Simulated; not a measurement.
## Geometry relaxation of ZrN

The run: geometry relaxation of ZrN (2 atoms in the cell). Method and program: DFT r2SCAN, scalar-relativistic, plane waves, PAW, no spin polarisation.

The structure derives from an entry of the Crystallography Open Database. Figures and captions count atoms from 1; the log counts them from 0 in places.

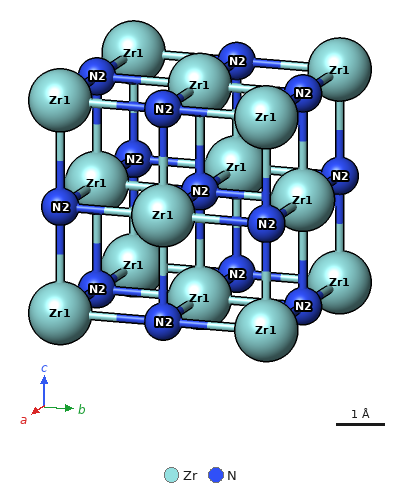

The input geometry (ball-and-stick view of the cell 4 times as large as that of the calculation, set on its symmetry axes, seen slightly off an axis; atoms are numbered from 1 in the order of the input). An atom can appear more than once, as a periodic image.

Summary

- outcome: converged
- space group (tolerance 0.01 Å): Fm-3m (225)
- electrons treated: 17
- free energy: −4583.7244 eV
- Fermi energy: 17.877 eV
- gap on the k-point mesh: none (metallic)
- pressure: −0.04 GPa
- final volume: 24.12 Å³
- largest force (length of the vector) at the end: under 0.001 eV/Å
- final cell: a = 3.243 Å, b = 3.243 Å, c = 3.243 Å, α = 60.00°, β = 60.00°, γ = 60.00°
- hardware: 2 threads of Arm Neoverse V1, 24 GiB of memory available, shared host
- wall time: 11 s (CPU time 22 s)
- peak memory: 0.42 GiB

The cell holds an odd number of electrons but the run has no spin polarisation.

Input file
```yaml
crystal:
  lattice:
    - [0.0, 2.28423, 2.28423]
    - [2.28423, 0.0, 2.28423]
    - [2.28423, 2.28423, 0.0]
  atoms:
    - { symbol: Zr, position: [0.0, 0.0, 0.0] }
    - { symbol: "N", position: [0.5, 0.5, 0.5] }
basis:
  ecutwfc: 500
kpoints:
  mp_grid: { grid: [16, 16, 16] }
hamiltonian:
  xc: r2scan
scf:
  occupations: { method: gaussian, width: 0.1 }
output:
  forces: true
  stress: true
  eigenvalues: true
relax:
  adjacent_minimum: "off"
  f_tol: 0.005
  max_steps: 80
  cell: { stress_tol: 0.05 }
```

Command:
```bash
dft run input.yaml --threads 2 --pin off --max-ram 5120MiB --backend cpu --events-out ev --progress --plain --runs-dir out
```

The program's output
```
Engine: dft, aarch64-unknown-linux-gnu
Pseudopotentials: kind: paw
Pseudopotential: Zr, paw, valence charge 12, recommended cutoff 500 eV (meta_gga), Zr.paw
Pseudopotential: N, paw, valence charge 5, recommended cutoff 500 eV (meta_gga), N.paw
Functional definition: r2SCAN
  parameter k0 = 0.174
  parameter k1 = 0.065
  parameter a1 = 4.9479
  exchange = r2scan_x(k0 = k0, k1 = k1, a1 = a1)
  correlation = r2scan_c
Crystal: 2 atoms, lattice volume = 23.837 Å³
Basis set: ecut = 500 eV, 609 PW (Γ), exchange–correlation on 96×96×96 points (64 copies of the dense FFT grid, shifted against one another)
Bands: 13, of which v1, the nominal top of the filled ones, is band 9 counted from 1 (8 counted from 0)
Symmetry: 48 space group operations
Space group: Fm-3m (ITA 225), of the structure as read, at distance tolerance 2.9e-5 Å
k-points: 145 of 4096
Non-local potential: Zr, projectors of the file, l = 0: 3, l = 1: 2, l = 2: 2, l = 3: 2
Non-local potential: N, projectors of the file, l = 0: 2, l = 1: 2, l = 2: 1
PAW form: soft (Blöchl's): semilocal exchange-correlation on the pseudo side does not see the compensation charge
PAW frozen core: Zr, regenerated for the run's functional (the file was generated under x = pbe(κ = 0.804, μ = 0.2195149727645171), c = pbe(β = 0.06672455060314922))
PAW frozen core: N, regenerated for the run's functional (the file was generated under x = pbe(κ = 0.804, μ = 0.2195149727645171), c = pbe(β = 0.06672455060314922))
PAW one-centre angular grid: Zr, 590 points (default); XC on 160 Gauss nodes
PAW one-centre angular grid: N, 302 points (default); XC on 160 Gauss nodes
Initial density: superposition of atomic densities (neutral atoms: chi_scale 0, normalization atom), corrected by the library's trained network
Initial wavefunctions: pseudopotential atomic-orbital guess
Functional: x = r2scan, c = r2scan; τ floored in thin density (d = 2e-4 eV/Å³)
SCF iter   1: F=—  HF=-4583.649311 eV  |F-HF|=—  |Δ(HF+E_count)|=         —  Δρ=1.23e-2  dr2=4.36e-2  dr2_τ=1.20e-1  ethr=1.77e-3  ⟨swp⟩=5.0  Hψ=9549  notcnv=0
preconditioner: auto → none  [metal: Δε(μ)=0.051 eV  Ē_g=19.848 eV  σ=0.100 eV  W_gap=0.28  n_scr=8 (ndim 8)  ℏωp=29.4 eV  f_vac=0.000  D(μ)=0.67/eV (n_scr^D=0)  sad-step TF]
SCF iter   2: F=—  HF=-4583.722856 eV  |F-HF|=—  |Δ(HF+E_count)|=   7.35e-2  Δρ=7.19e-3  dr2=1.16e-2  dr2_τ=6.10e-4  ethr=2.57e-4  ⟨swp⟩=2.0  Hψ=4300  notcnv=0  defer=50
SCF iter   3: F=—  HF=-4583.721859 eV  |F-HF|=—  |Δ(HF+E_count)|=   9.97e-4  Δρ=1.88e-3  dr2=7.97e-4  dr2_τ=7.09e-5  ethr=6.84e-5  ⟨swp⟩=2.3  Hψ=2715  notcnv=0  defer=50
SCF iter   4: F=—  HF=-4583.721781 eV  |F-HF|=—  |Δ(HF+E_count)|=   7.83e-5  Δρ=8.14e-4  dr2=1.83e-4  dr2_τ=2.06e-5  ethr=4.69e-6  ⟨swp⟩=2.0  Hψ=2477  notcnv=0  defer=50
SCF iter   5: F=—  HF=-4583.721755 eV  |F-HF|=—  |Δ(HF+E_count)|=   2.55e-5  Δρ=4.07e-4  dr2=4.71e-5  dr2_τ=7.23e-7  ethr=1.08e-6  ⟨swp⟩=1.1  Hψ=1877  notcnv=0  defer=50
SCF iter   6: F=—  HF=-4583.721751 eV  |F-HF|=—  |Δ(HF+E_count)|=   4.50e-6  Δρ=1.03e-4  dr2=3.15e-6  dr2_τ=4.67e-8  ethr=2.77e-7  ⟨swp⟩=2.1  Hψ=2307  notcnv=0  defer=50
SCF iter   7: F=-4583.721751 eV  HF=-4583.721751 eV  |F-HF|=2.75e-9  |Δ(HF+E_count)|=   2.33e-7  Δρ=6.23e-6  dr2=8.63e-9  dr2_τ=6.82e-10  ethr=5.88e-10  ⟨swp⟩=5.0  Hψ=8320  notcnv=0
SCF 1 converged in 7 iterations: F = -4583.721751 eV  dr2 = 8.63e-9
  greatest PAW one-centre occupation: 0.990 electrons in one spin orbital (limit 2), on the Zr atom at site 0 (counted from 0), in its partial waves of l = 1
relax step   1: F+E_penalty+E_count = -4583.72175071 eV  Δ(F+E_penalty+E_count) = +0.000e0 eV  max|allowed force component| = 4.497e-29 eV/Å  Δτ_max = 0.0000 Å  P = +3.099 GPa  Ω = 23.837 Å³  (7 SCF iters, dr2 threshold 1.00e-7 eV, accepted)
Crystal: 2 atoms, lattice volume = 24.293 Å³
Initial density: handed on by an earlier stage of this run
Initial wavefunctions: those handed on with the density
iter 1 solved again at ethr=6.84e-6 eV; its pass at ethr=3.10e-3 eV (dr2=1.16e-3 eV) is discarded
SCF iter   1: F=—  HF=-4583.715472 eV  |F-HF|=—  |Δ(HF+E_count)|=         —  Δρ=1.93e-3  dr2=9.49e-4  dr2_τ=5.14e-3  ethr=6.84e-6  ⟨swp⟩=2.0  Hψ=11807  notcnv=0
preconditioner: auto → none  [metal: Δε(μ)=0.017 eV  Ē_g=11.090 eV  σ=0.100 eV  W_gap=0.09  n_scr=8 (ndim 8)  ℏωp=22.6 eV  f_vac=0.000  D(μ)=0.73/eV (n_scr^D=0)]
SCF iter   2: F=—  HF=-4583.722999 eV  |F-HF|=—  |Δ(HF+E_count)|=   7.53e-3  Δρ=7.57e-4  dr2=1.23e-4  dr2_τ=5.85e-5  ethr=5.58e-6  ⟨swp⟩=2.0  Hψ=3133  notcnv=0
SCF iter   3: F=—  HF=-4583.722991 eV  |F-HF|=—  |Δ(HF+E_count)|=   8.61e-6  Δρ=3.73e-4  dr2=3.36e-5  dr2_τ=2.72e-6  ethr=7.24e-7  ⟨swp⟩=2.2  Hψ=2622  notcnv=0
SCF iter   4: F=—  HF=-4583.722998 eV  |F-HF|=—  |Δ(HF+E_count)|=   7.80e-6  Δρ=2.44e-4  dr2=1.70e-5  dr2_τ=1.79e-6  ethr=1.98e-7  ⟨swp⟩=2.0  Hψ=2552  notcnv=0
SCF iter   5: F=—  HF=-4583.722996 eV  |F-HF|=—  |Δ(HF+E_count)|=   2.69e-6  Δρ=1.19e-4  dr2=4.16e-6  dr2_τ=4.16e-8  ethr=9.98e-8  ⟨swp⟩=1.1  Hψ=1904  notcnv=0
SCF iter   6: F=—  HF=-4583.722995 eV  |F-HF|=—  |Δ(HF+E_count)|=   7.74e-7  Δρ=4.24e-5  dr2=5.33e-7  dr2_τ=7.53e-9  ethr=2.45e-8  ⟨swp⟩=1.8  Hψ=2067  notcnv=0
SCF iter   7: F=-4583.722995 eV  HF=-4583.722995 eV  |F-HF|=1.09e-8  |Δ(HF+E_count)|=   1.07e-7  Δρ=6.96e-6  dr2=1.45e-8  dr2_τ=2.40e-10  ethr=1.18e-9  ⟨swp⟩=4.6  Hψ=6489  notcnv=0
SCF 2 converged in 7 iterations: F = -4583.722995 eV  dr2 = 1.45e-8
relax step   2: F+E_penalty+E_count = -4583.72299490 eV  Δ(F+E_penalty+E_count) = -1.244e-3 eV  max|allowed force component| = 4.372e-30 eV/Å  Δτ_max = 0.0000 Å  P = -1.923 GPa  Ω = 24.293 Å³  energy of the carried Pulay correction = -3.118e-4 eV  (7 SCF iters, dr2 threshold 2.00e-7 eV, accepted)
Crystal: 2 atoms, lattice volume = 24.116 Å³
iter 1 solved again at ethr=9.71e-7 eV; its pass at ethr=3.10e-3 eV (dr2=1.65e-4 eV) is discarded
SCF iter   1: F=—  HF=-4583.723045 eV  |F-HF|=—  |Δ(HF+E_count)|=         —  Δρ=7.35e-4  dr2=1.35e-4  dr2_τ=7.50e-4  ethr=9.71e-7  ⟨swp⟩=2.0  Hψ=11779  notcnv=0
preconditioner: auto → none  [metal: Δε(μ)=0.029 eV  Ē_g=11.181 eV  σ=0.100 eV  W_gap=0.16  n_scr=8 (ndim 8)  ℏωp=22.7 eV  f_vac=0.000  D(μ)=0.72/eV (n_scr^D=0)]
SCF iter   2: F=—  HF=-4583.724202 eV  |F-HF|=—  |Δ(HF+E_count)|=   1.16e-3  Δρ=2.86e-4  dr2=1.68e-5  dr2_τ=8.11e-6  ethr=7.94e-7  ⟨swp⟩=2.0  Hψ=3133  notcnv=0
SCF iter   3: F=—  HF=-4583.724201 eV  |F-HF|=—  |Δ(HF+E_count)|=   4.36e-7  Δρ=1.43e-4  dr2=4.83e-6  dr2_τ=3.97e-7  ethr=9.91e-8  ⟨swp⟩=2.2  Hψ=2632  notcnv=0
SCF iter   4: F=—  HF=-4583.724203 eV  |F-HF|=—  |Δ(HF+E_count)|=   1.28e-6  Δρ=9.05e-5  dr2=2.37e-6  dr2_τ=2.57e-7  ethr=2.84e-8  ⟨swp⟩=2.0  Hψ=2554  notcnv=0
SCF iter   5: F=—  HF=-4583.724202 eV  |F-HF|=—  |Δ(HF+E_count)|=   3.65e-7  Δρ=4.49e-5  dr2=6.02e-7  dr2_τ=5.50e-9  ethr=1.39e-8  ⟨swp⟩=1.1  Hψ=1897  notcnv=0
SCF iter   6: F=-4583.724202 eV  HF=-4583.724202 eV  |F-HF|=5.72e-8  |Δ(HF+E_count)|=   1.14e-7  Δρ=1.56e-5  dr2=7.27e-8  dr2_τ=9.95e-10  ethr=1.18e-9  ⟨swp⟩=4.0  Hψ=5574  notcnv=0
SCF 3 converged in 6 iterations: F = -4583.724202 eV  dr2 = 7.27e-8
relax step   3: F+E_penalty+E_count = -4583.72420209 eV  Δ(F+E_penalty+E_count) = -1.207e-3 eV  max|allowed force component| = 4.700e-30 eV/Å  Δτ_max = 0.0000 Å  P = -0.035 GPa  Ω = 24.116 Å³  energy of the carried Pulay correction = -1.917e-4 eV  (6 SCF iters, dr2 threshold 2.00e-7 eV, accepted)
Initial wavefunctions: pseudopotential atomic-orbital guess (no wavefunctions were taken with the density)
iter 1 solved again at ethr=3.47e-8 eV; its pass at ethr=3.10e-3 eV (dr2=5.89e-6 eV) is discarded
SCF iter   1: F=—  HF=-4583.724403 eV  |F-HF|=—  |Δ(HF+E_count)|=         —  Δρ=4.31e-5  dr2=1.16e-7  dr2_τ=3.73e-7  ethr=3.47e-8  ⟨swp⟩=3.0  Hψ=15337  notcnv=0
preconditioner: auto → none  [metal: Δε(μ)=0.025 eV  Ē_g=11.173 eV  σ=0.100 eV  W_gap=0.14  n_scr=8 (ndim 8)  ℏωp=22.7 eV  f_vac=0.000  D(μ)=0.72/eV (n_scr^D=0)]
SCF iter   2: F=—  HF=-4583.724403 eV  |F-HF|=—  |Δ(HF+E_count)|=   8.74e-8  Δρ=2.46e-5  dr2=6.04e-8  dr2_τ=2.90e-8  ethr=6.84e-10  ⟨swp⟩=2.0  Hψ=2552  notcnv=0
SCF iter   3: F=—  HF=-4583.724403 eV  |F-HF|=—  |Δ(HF+E_count)|=   2.38e-9  Δρ=1.52e-5  dr2=6.24e-9  dr2_τ=9.62e-9  ethr=3.55e-10  ⟨swp⟩=2.1  Hψ=2376  notcnv=0
SCF iter   4: F=—  HF=-4583.724403 eV  |F-HF|=—  |Δ(HF+E_count)|=   1.16e-8  Δρ=2.17e-6  dr2=1.49e-10  dr2_τ=1.87e-10  ethr=3.67e-11  ⟨swp⟩=2.8  Hψ=3284  notcnv=0
SCF iter   5: F=-4583.724403 eV  HF=-4583.724403 eV  |F-HF|=4.55e-12  |Δ(HF+E_count)|=  3.21e-10  Δρ=1.75e-7  dr2=1.17e-12  dr2_τ=2.05e-12  ethr=1.00e-12  ⟨swp⟩=6.0  Hψ=7967  notcnv=0
SCF 4 converged in 5 iterations: F = -4583.724403 eV  dr2 = 1.17e-12
relax step   4: F+E_penalty+E_count = -4583.72440253 eV  Δ(F+E_penalty+E_count) = -2.004e-4 eV  max|allowed force component| = 7.461e-30 eV/Å  Δτ_max = 0.0000 Å  P = -0.036 GPa  Ω = 24.116 Å³  stress off target by 3.64e-2 GPa  SCF on the basis re-selected at this cell (its energy is not comparable with the rows above)  (5 SCF iters)
```

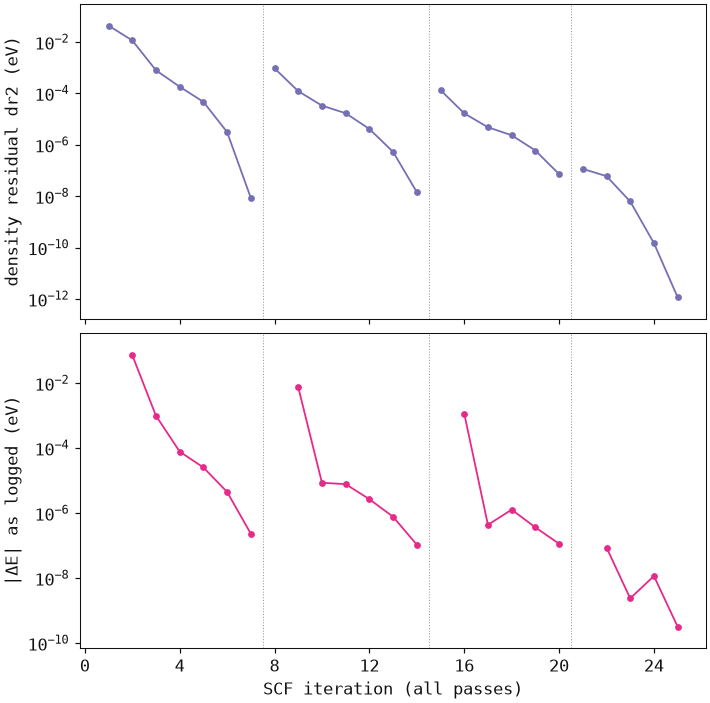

Convergence of the self-consistent field: density residual dr2 and size of the energy change against the SCF iteration. The dotted lines part the SCF passes of the relaxation: geometry steps, rejected trials and re-solves on a re-selected basis. The passes take 7, 7, 6 and 5 iterations.

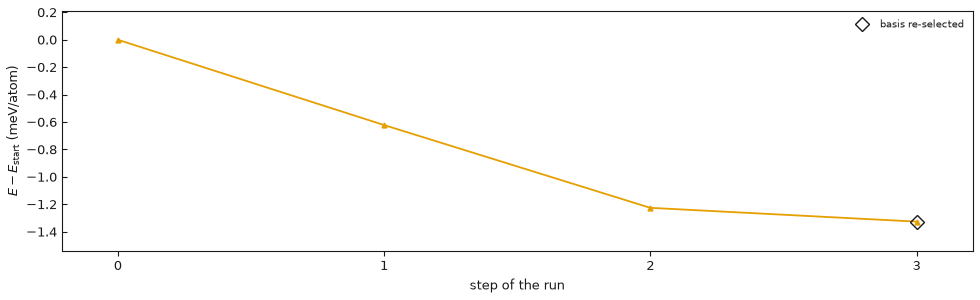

Progress of the relaxation, step by step (the first geometry is step 0 here and step 1 in the log). The atoms keep their places relative to the cell (all moves are under 0.005 Å). Cell: a = b = c 4.568 → 4.586 Å (+0.4 %). Volume +1.2 %. Among the contacts that change: Zr1–N2 2.284 → 2.293 Å. The space group stays Fm-3m (No. 225). Over 2 geometry steps the energy falls by 1.2 meV per atom. All forces vanish by symmetry, so only the cell relaxes. The pressure goes from 3.10 to −0.04 GPa. A last SCF at the same geometry on a re-selected plane-wave basis shifts the energy by −0.1 meV per atom. (Atoms are counted from 1 in the order of the input.)

```
basis re-selected at this cell: Δ(F+E_penalty+E_count) = -2.004e-4 eV, ΔP = -0.001 GPa vs the last step (what re-selecting the basis moved, of the pressure what is left beyond the Pulay correction that the steps carried, after the strain that the cell walked since its last selection, with what the two solves' SCF thresholds leave and, on support functions, any second-order correction that the steps lacked; it is no measure of the basis error at this ecutwfc). This SCF's stress stands 3.64e-2 GPa from its target on what of the cell is left free (relax.cell.stress_tol is 5.00e-2 GPa) and its largest allowed force component is 7.46e-30 eV/Å (relax.f_tol is 5.00e-3 eV/Å): within both
SCF converged after 5 iterations
Free energy (F): -4583.724403 eV
Harris-Foulkes:  -4583.724403 eV  (|F-HF|=4.55e-12)
Internal energy: -4583.720791 eV  (E = F + TS)
E sigma→0 (E₀):  -4583.722597 eV
Entropy (-TS):   -0.003612 eV (-1.806 meV/atom)
Fermi energy:    17.877200 eV
--- Per-component energies (eV) ---
  E_band       = -38.330398
  E_kinetic    = 467.599486
  E_local      = -622.396170  (includes V_loc(G=0)·N_el)
  E_nonlocal   = 122.253973
  E_hartree    = 187.579285
  E_xc         = -217.920872
  E_vxc        = -298.921109  (∫ρ·V_xc dr)
  E_paw        = -3098.948298  (= ΣΔE_a)
  E_vpaw       = -99.238934  (= ΣTr[D̂ρ^β])
  E_aug_tail   = 0.000025  (compensation charges beyond the density's cutoff)
  E_vtau       = 17.213747  (kinetic-family band-sum trace: ∫τ·v_τ [+ j·A + Jᵃ·Aᵃ] dr)
  E_ewald      = -1421.693914
  E_core_change = -0.194306  (= ΣΔE_core)
  E_smearing   = -0.003612  (= −TS)
  E_closure    = -0.000000  (closes the sum)
  Σ components = -4583.724403   (vs F -4583.724403, Δ=0.00e0)
--- Forces (eV/Å), atoms counted from 1 ---
  atom   1  Zr    -0.00000000     0.00000000     0.00000000
  atom   2  N      0.00000000    -0.00000000     0.00000000
  max |Σ_I F_I| component: 1.24e-29 eV/Å
--- Stress (GPa, compression-positive) ---
       -0.036380       0.000000      -0.000000
        0.000000      -0.036380      -0.000000
       -0.000000      -0.000000      -0.036380
  P = ⅓ Tr σ = -0.0364 GPa (-0.364 kbar)
--- Band table (eV; the first three rows and the last of 145) ---
  k-point 0: bands = ["-33.6052", "-10.5221", "-10.5221", "-10.5221", "0.4355", "14.8498", "14.8498", "14.8498", "17.4846", "17.4846", "17.4846", "19.5300", "19.5300"]
  k-point 1: bands = ["-33.5997", "-10.5733", "-10.5256", "-10.5256", "0.5166", "14.5144", "14.6186", "14.6186", "17.6021", "17.6065", "17.6065", "19.8269", "19.8269"]
  k-point 2: bands = ["-33.5841", "-10.7161", "-10.5355", "-10.5355", "0.7471", "13.7318", "14.0835", "14.0835", "17.8414", "17.9258", "17.9258", "20.5945", "20.5945"]
  k-point 144: bands = ["-33.4114", "-11.1729", "-11.1729", "-10.9539", "1.5375", "12.0274", "12.7668", "12.7668", "18.9155", "18.9155", "22.4644", "22.6096", "23.9970"]
--- Relaxed structure (3 steps of the walk, 3 accepted, 1 SCFs on fresh bases) ---
  F+E_penalty+E_count = -4583.72440253 eV   max|allowed force component| = 7.461e-30 eV/Å   (the final SCF, on the basis selected at the relaxed cell)
  cell:  # Å, volume = 24.1163 Å³
    - [2.1655331139806256e-34, 2.2931197753206876, 2.2931197753206876]
    - [2.2931197753206876, 1.1464587074015077e-34, 2.2931197753206876]
    - [2.2931197753206876, 2.2931197753206876, -7.643058049343385e-35]
  atoms:
    - { symbol: Zr, position: [-4.496756618232386e-34, 6.1830403500695755e-34, 2.810472886395183e-34] }
    - { symbol: N, position: [0.5, 0.5, 0.5] }
```

Trajectory as extended XYZ (Å, eV, eV/Å), 4 frames, from step=1 to step=4
```
2
Lattice="0.0000 2.2842 2.2842 2.2842 0.0000 2.2842 2.2842 2.2842 0.0000" Properties=species:S:1:pos:R:3:forces:R:3 step=1 energy=-4583.72175 pressure_GPa=3.10
Zr    0.0000    0.0000    0.0000    0.0000   0.0000   0.0000
N     2.2842    2.2842    2.2842    0.0000   0.0000   0.0000
2
Lattice="0.0000 2.2987 2.2987 2.2987 0.0000 2.2987 2.2987 2.2987 0.0000" Properties=species:S:1:pos:R:3:forces:R:3 step=2 energy=-4583.72300 pressure_GPa=-1.92
Zr    0.0000    0.0000    0.0000    0.0000   0.0000   0.0000
N     2.2987    2.2987    2.2987    0.0000   0.0000   0.0000
2
Lattice="0.0000 2.2931 2.2931 2.2931 0.0000 2.2931 2.2931 2.2931 0.0000" Properties=species:S:1:pos:R:3:forces:R:3 step=3 energy=-4583.72420 pressure_GPa=-0.04
Zr    0.0000    0.0000    0.0000    0.0000   0.0000   0.0000
N     2.2931    2.2931    2.2931    0.0000   0.0000   0.0000
2
Lattice="0.0000 2.2931 2.2931 2.2931 0.0000 2.2931 2.2931 2.2931 0.0000" Properties=species:S:1:pos:R:3:forces:R:3 step=4 energy=-4583.72440 pressure_GPa=-0.04
Zr    0.0000    0.0000    0.0000    0.0000   0.0000   0.0000
N     2.2931    2.2931    2.2931    0.0000   0.0000   0.0000
```

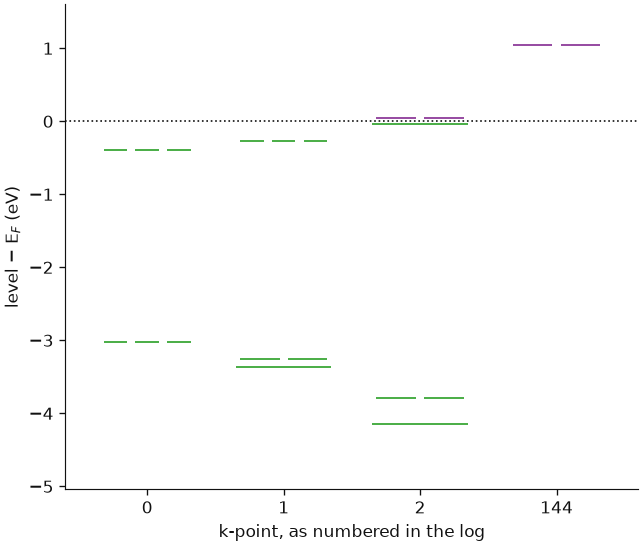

Kohn–Sham levels near the Fermi level (dotted) at the few k-points that the log prints; levels within 0.02 eV of each other stand side by side. The system is metallic on the full mesh.
